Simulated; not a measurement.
Cell and atoms:

Space group Pmna (No. 53). a = 3.284 Å, b = 34.857 Å, c = 4.632 Å, α = 90.00°, β = 90.00°, γ = 90.00°
```json
{"atom": "P", "site": "4h", "symmetry": "m..", "x": "0.0000", "y": "0.4726", "z": "0.5995"}
```

### Summarise the structure in words.

The element is phosphorus. The cell holds four atoms. About every P there are three P in a trigonal pyramidal arrangement at 2.12 to 2.15 Å. The contacts within bonding distance build P layers parallel to (010).

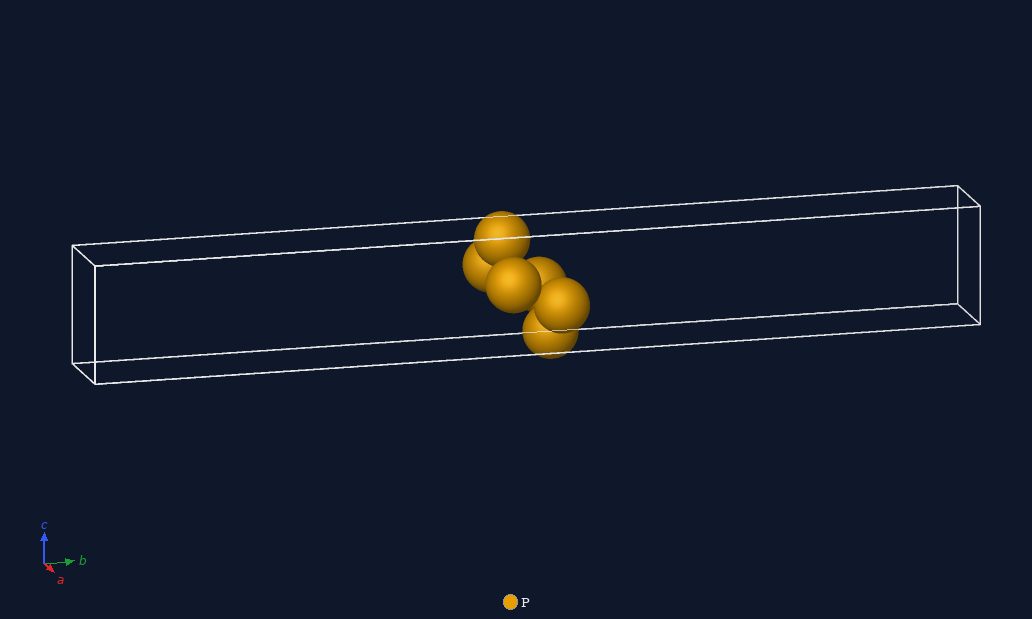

Space-filling drawing of the structure, looking slightly off an axis. The simulation cell is outlined; an atom on or near a face, edge or corner is repeated at each equivalent position.

The structure comes from a structure listed in the Materials Project. The cell was then strained or its atoms displaced on purpose. It was the input of a calculation with the program.

At this level of theory the run's own cell isn't at rest (forces up to 1.6 eV/Å), so its distances can differ from those at equilibrium, the more so the softer the solid.

Run time: the r2SCAN single point behind this (4 atoms in its input) took 19 s (wall time) on 2 threads of Arm Neoverse V1, with a peak memory of 1.6 GiB. The host was shared with other jobs. The program was a development build.
